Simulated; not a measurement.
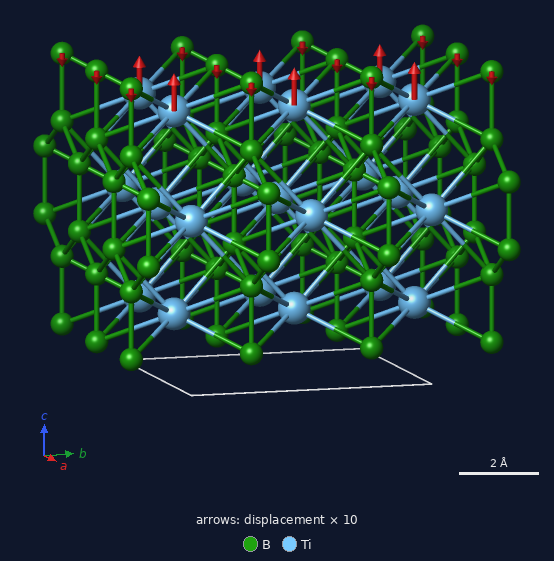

A constrained relaxation of a slab of composition TiB$_{2}$ (cut from the P6/mmm phase). The starting structure is drawn; red arrows show the displacements, 10 times their true length.

Style: ball-and-stick. Shown: the cell of the calculation, outlined in the plane, without the vacuum, slightly off an axis.

Case: clean slab, lower planes held. The slab is the (1 0 0) face of TiB2. 16 atoms are held fixed.

Theory: DFT PBE+D3(BJ), scalar-relativistic, plane waves, PAW.

Input file:
```yaml
crystal:
  lattice:
    - [6.007456521, 0.0, 0.0]
    - [0.0, 6.3633101418, 0.0]
    - [0.0, 0.0, 22.9368132791]
  atoms:
    - { symbol: B, position: [0.5, 0.25, 0.3487842841] }
    - { symbol: B, position: [0.5, 0.75, 0.3487842841] }
    - { symbol: B, position: [0.0, 0.25, 0.3487842841] }
    - { symbol: B, position: [0.0, 0.75, 0.3487842841] }
    - { symbol: Ti, position: [0.25, 0.0, 0.3865882131] }
    - { symbol: Ti, position: [0.25, 0.5, 0.3865882131] }
    - { symbol: Ti, position: [0.75, 0.0, 0.3865882131] }
    - { symbol: Ti, position: [0.75, 0.5, 0.3865882131] }
    - { symbol: B, position: [0.5, 0.25, 0.4243921421] }
    - { symbol: B, position: [0.5, 0.75, 0.4243921421] }
    - { symbol: B, position: [0.0, 0.25, 0.4243921421] }
    - { symbol: B, position: [0.0, 0.75, 0.4243921421] }
    - { symbol: B, position: [0.75, 0.25, 0.462196071] }
    - { symbol: B, position: [0.75, 0.75, 0.462196071] }
    - { symbol: B, position: [0.25, 0.25, 0.462196071] }
    - { symbol: B, position: [0.25, 0.75, 0.462196071] }
    - { symbol: Ti, position: [0.5, 0.0, 0.5] }
    - { symbol: Ti, position: [0.5, 0.5, 0.5] }
    - { symbol: Ti, position: [0.0, 0.0, 0.5] }
    - { symbol: Ti, position: [0.0, 0.5, 0.5] }
    - { symbol: B, position: [0.75, 0.25, 0.537803929] }
    - { symbol: B, position: [0.75, 0.75, 0.537803929] }
    - { symbol: B, position: [0.25, 0.25, 0.537803929] }
    - { symbol: B, position: [0.25, 0.75, 0.537803929] }
    - { symbol: B, position: [0.0, 0.25, 0.5756078579] }
    - { symbol: B, position: [0.0, 0.75, 0.5756078579] }
    - { symbol: B, position: [0.5, 0.25, 0.5756078579] }
    - { symbol: B, position: [0.5, 0.75, 0.5756078579] }
    - { symbol: Ti, position: [0.75, 0.0, 0.6134117869] }
    - { symbol: Ti, position: [0.75, 0.5, 0.6134117869] }
    - { symbol: Ti, position: [0.25, 0.0, 0.6134117869] }
    - { symbol: Ti, position: [0.25, 0.5, 0.6134117869] }
    - { symbol: B, position: [0.0, 0.25, 0.6512157159] }
    - { symbol: B, position: [0.0, 0.75, 0.6512157159] }
    - { symbol: B, position: [0.5, 0.25, 0.6512157159] }
    - { symbol: B, position: [0.5, 0.75, 0.6512157159] }
basis:
  ecutwfc: 420
kpoints:
  mp_grid: { grid: [3, 3, 1] }
hamiltonian:
  xc: pbe
  dispersion: d3bj
scf:
  occupations: { method: gaussian, width: 0.1 }
output:
  forces: true
  eigenvalues: true
  write_density: true
  write_potential: true
  elf: true
  volumetric_format: npy
relax:
  adjacent_minimum: "off"
  f_tol: 0.03
  max_steps: 70
  constraints: [{ sites: [0, 1, 2, 3, 4, 5, 6, 7, 8, 9, 10, 11, 12, 13, 14, 15] }]
efield:
  axis: 3
  dipole_correction: true
  ramp_width: 0.04
```

Run as
```bash
dft run input.yaml --threads 4 --pin off --max-ram 10240MiB --backend cpu --events-out ev --progress --plain --runs-dir out
```

Question: Atoms of which element are displaced furthest, and by how much?

Answer: Titanium: up to 0.097 Å, against 0.035 Å for boron.

Question: What happened in the run?

Answer: The largest moves, 0.097 Å, are those of Ti29, Ti30, Ti31 and Ti32. Ti29 goes along the normal (+c). Largest moves by element: Ti 0.097 Å, B 0.035 Å. The cell stays as it was. Near-neighbour distances that change, for instance: Ti17–Ti29 3.004 → 3.075 Å, B21–Ti29 2.353 → 2.412 Å, B25–B33 1.734 → 1.682 Å, Ti29–B33 2.353 → 2.308 Å. Bond angles that change, for instance: Ti29–B33–Ti32 136.8° → 142.9°, B25–B33–Ti29 68.4° → 71.4°, Ti29–B33–Ti30 85.1° → 87.1°. After 3 geometry steps the energy has fallen by 0.297 eV per cell of the calculation. Largest force component left free by the constraints: 1.1 eV/Å at the start, 0.0069 eV/Å at the end.

Cost: a run of the PBE+D3(BJ) relaxation behind this (36 atoms in its input) took 93 s of wall time on 4 threads of Arm Neoverse V1, with a peak memory of 2.3 GiB. The host was shared with other jobs. The program was a development build.
